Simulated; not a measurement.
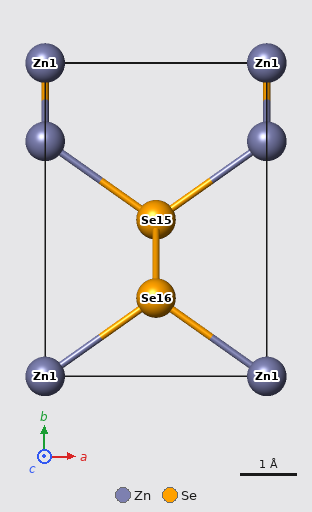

An interface cell of composition ZnSe, before the relaxation. A ball-and-stick model of the cell of the calculation, seen along the c axis.

Case: antiphase boundary on (1 1 0), species swapped.

These are results of DFT PBEsol, scalar-relativistic, plane waves, PAW, not measurements.

The input:
```yaml
crystal:
  lattice:
    - [3.9832742754, 0.0, 0.0]
    - [0.0, 5.6332005029, 0.0]
    - [0.0, 0.0, 15.9330971014]
  atoms:
    - { symbol: Zn, position: [0.0, 0.0, 0.0] }
    - { symbol: Se, position: [0.0, 0.75, 0.125] }
    - { symbol: Zn, position: [0.5, 0.5, 0.125] }
    - { symbol: Se, position: [0.5, 0.25, 0.25] }
    - { symbol: Zn, position: [1.0, 0.0, 0.25] }
    - { symbol: Se, position: [0.0, 0.75, 0.375] }
    - { symbol: Zn, position: [0.5, 0.5, 0.375] }
    - { symbol: Zn, position: [0.5, 0.25, 0.5] }
    - { symbol: Se, position: [1.0, 0.0, 0.5] }
    - { symbol: Zn, position: [0.0, 0.75, 0.625] }
    - { symbol: Se, position: [0.5, 0.5, 0.625] }
    - { symbol: Zn, position: [0.5, 0.25, 0.75] }
    - { symbol: Se, position: [1.0, 0.0, 0.75] }
    - { symbol: Zn, position: [0.0, 0.75, 0.875] }
    - { symbol: Se, position: [0.5, 0.5, 0.875] }
    - { symbol: Se, position: [0.5, 0.25, 0.0] }
basis:
  ecutwfc: 420
kpoints:
  mp_grid: { grid: [8, 6, 2] }
hamiltonian:
  xc: pbesol
scf:
  occupations: { method: gaussian, width: 0.05 }
output:
  forces: true
  stress: true
  eigenvalues: true
  populations: true
  write_density: true
  write_potential: true
  elf: true
  volumetric_format: npy
relax:
  adjacent_minimum: "off"
  f_tol: 0.02
  max_steps: 45
  cell: { fix: [a, b, alpha, beta, gamma], stress_tol: 0.1 }
```

Run as
```bash
dft run input.yaml --threads 2 --pin off --max-ram 5120MiB --backend cpu --events-out ev --progress --plain --runs-dir out
```

> What does the optimiser find from here?

The energy falls by 0.613 eV per cell of the calculation in 6 accepted moves (8 points after the start). The largest force component goes from 0.92 to 0.011 eV/Å. The pressure goes from 2.19 to 0.49 GPa. The line search rejected the trial step at point 4 of the run, counted from 0. The SCF was repeated once at an unchanged geometry on a basis and grid sized afresh for the cell, which shifted the energy by 1.4 meV per cell of the calculation at most. The largest moves relative to the cell, 0.41 Å, are those of Zn3, Zn5, Zn10 and Zn12. Zn3 goes along +b. By element the largest moves are Zn 0.41 Å, Se 0.38 Å. The volume changes by +1.3 %, with a unchanged at 3.983 Å, b unchanged at 5.633 Å, c 15.933 → 16.136 Å (+1.3 %). Among the contacts that change: Zn1–Zn14 2.439 → 2.338 Å, Se6–Zn7 2.439 → 2.537 Å, Se13–Zn14 2.439 → 2.482 Å, Se2–Zn3 2.439 → 2.421 Å. Bond angles that change, for instance: Se6–Se9–Zn8 109.5° → 100.1°, Se13–Zn14–Se15 109.5° → 101.1°, Zn10–Se13–Zn14 109.5° → 117.6°. The run took 10 min on 2 threads of Intel(R) Xeon(R) 6975P-C (Granite Rapids), on a shared host, peak memory 1.7 GiB.

The end point in the same view:

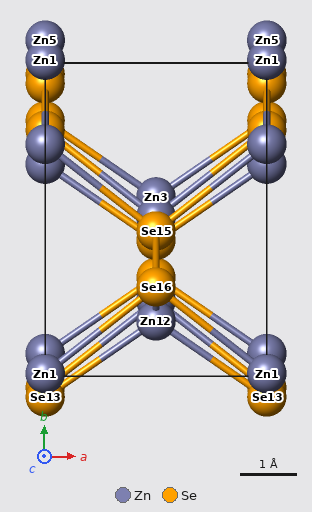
